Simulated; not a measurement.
## Electronic structure of Sn7CO16 (cell with a defect) in real space

```
C Sn O
1.0
    -4.76844    4.76844    0.00000
    -4.76844   -4.76844    0.00000
     4.76844    0.00000    6.42479
C Sn O
1 7 16
Direct
  0.62500 0.12500 0.25000
  0.86395 0.36395 0.72790
  0.12500 0.62500 0.25000
  0.38605 0.88605 0.77210
  0.00311 0.00311 0.00621
  0.24689 0.24689 0.49379
  0.50475 0.50475 0.00950
  0.74525 0.74525 0.49050
  0.92347 0.12500 0.25000
  0.18692 0.37769 0.75539
  0.42748 0.62500 0.25000
  0.68154 0.87231 0.74461
  0.32653 0.12500 0.25000
  0.56846 0.37769 0.75539
  0.82252 0.62500 0.25000
  0.06308 0.87231 0.74461
  0.52808 0.19694 0.05617
  0.72192 0.39077 0.44383
  0.99460 0.68599 0.98919
  0.25540 0.94680 0.51081
  0.52808 0.85923 0.05617
  0.72192 0.05306 0.44383
  0.99460 0.30320 0.98919
  0.25540 0.56401 0.51081
```

Level of theory: DFT PBEsol, scalar-relativistic, plane waves, PAW.

The density is the valence pseudo-density of a PAW calculation; it isn't the true density close to the nuclei.

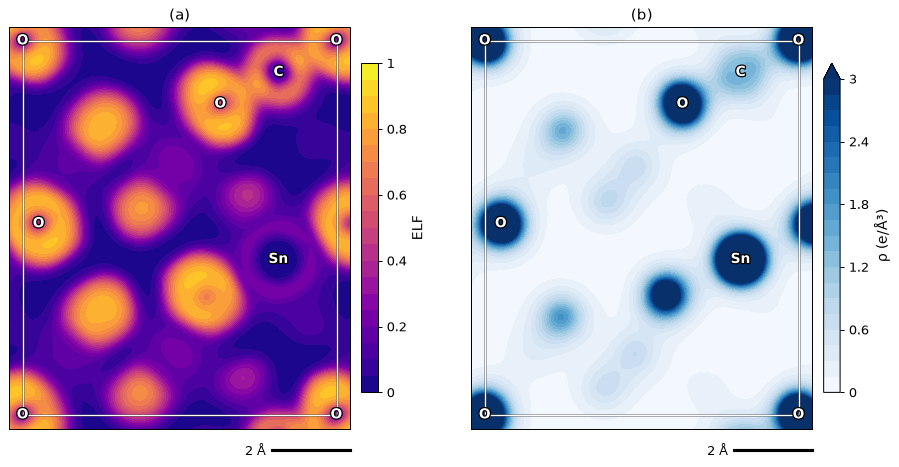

Figure 1. (a) electron localisation function; (b) valence charge density (pseudo) on the (110) plane of the calculation cell.

**Interpret the plot.**

The plane passes through C, Sn and O nuclei.
Atoms just off the plane (Sn, 0.9 Å away and O, 0.4 Å away) can leave unmarked features too.
C–O (1.69 Å): the density is about 1.1 e/Å³ at the midpoint; the ELF peaks at about 0.80 between the atoms.
Between the atoms the lowest density in this plane is 0.03 e/Å³.
The ELF also peaks beside O, away from the bonds: lone-pair regions.

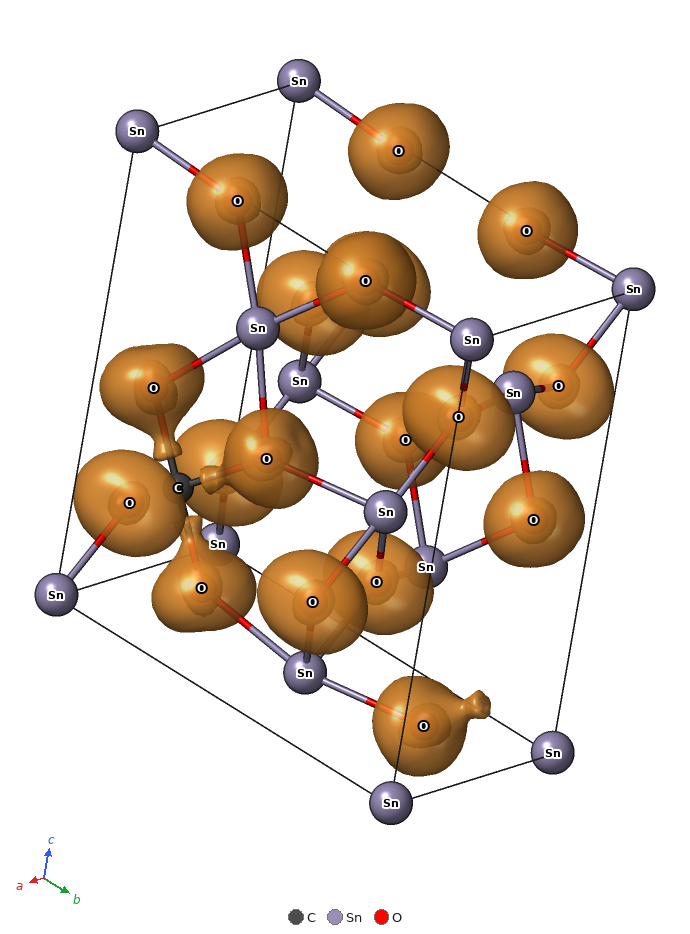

Figure 2. Isosurface of the ELF at 0.7 (orange), seen slightly off an axis. Core shells and regions of very low density are left out. Sticks mark near contacts.

**What do the ELF domains correspond to?**

The surface consists of four regions on O in which the atom's valence shell and bonds are merged and twelve regions wrapped around O (the valence shell of each), counted in one cell of 24 atoms. Regions shared between cells count once. Along the contacts the grid gives the following. Sn–O (2.04 Å): the ELF peaks at about 0.80 in the valence shell of O, 0.6 Å from its nucleus, and is about 0.25 at the midpoint: no localised pair shows between them.

Run time: the PBEsol relaxation behind this (24 atoms in its input) took 29 s on 8 threads of Arm Neoverse V2, with a peak memory of 1.6 GiB. Launch command: `dft run input.yaml --threads 8 --pin off --max-ram 16384MiB --backend cpu --events-out ev --progress --plain --runs-dir out`. The host was shared, so the time is rough. The program was a development build.
